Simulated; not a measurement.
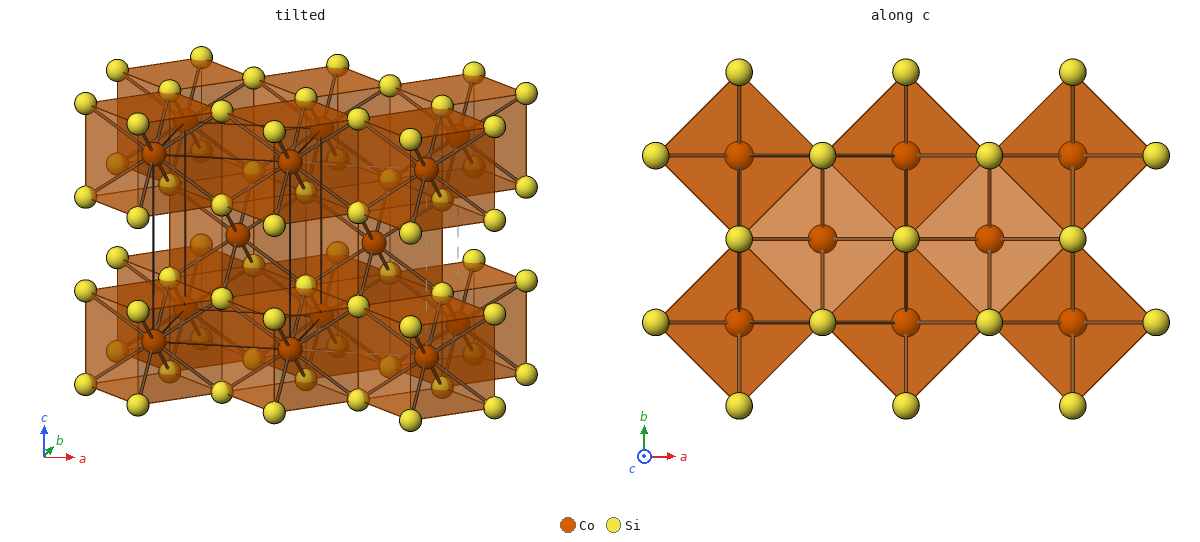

Structure drawing (polyhedral), viewed slightly off an axis and along the c axis. A block of 2×1×1 cells is shown, with one conventional unit cell in solid outline. Some atoms of the next cells are drawn as well.

CoSi2, space group I4/mmm (No. 139), a = 3.98 Å, b = 3.98 Å, c = 5.49 Å, α = 90.00°, β = 90.00°, γ = 90.00°.

Method: DFT PBE, scalar-relativistic, plane waves, PAW; a basis cut at 420 eV, k-points about 0.12 Å⁻¹ apart, Gaussian smearing of 0.15 eV, no spin polarisation (a spin-restricted run, not always the ground state).

### Does it come out as a metal, or with a gap?

No gap: in this calculation bands cross the Fermi level.

### What pressure does the calculation give for this cell?

The computed pressure is -16.0 GPa (stretched: it would shrink). The stress isn't hydrostatic: its largest component is 16.5 GPa in size.

The model was built from a structure as deposited in the Crystallography Open Database. The cell was then strained or its atoms displaced on purpose. A calculation with the program used it as input.

At this level of theory the run's own cell isn't at rest (stretched, at -16 GPa), so its distances can differ from those at equilibrium, the more so the softer the solid.

Timing: the PBE single point behind this (3 atoms in its input) needed 14 s of wall time on 2 threads of Intel Xeon at 2.5 GHz (Skylake/Cascade Lake), with a peak memory of 0.52 GiB. Launch command: `dft run input.yaml --threads 2 --pin off --max-ram 5120MiB --backend cpu --events-out ev --progress --plain --runs-dir out`. The host was shared with other jobs. The program was a development build.
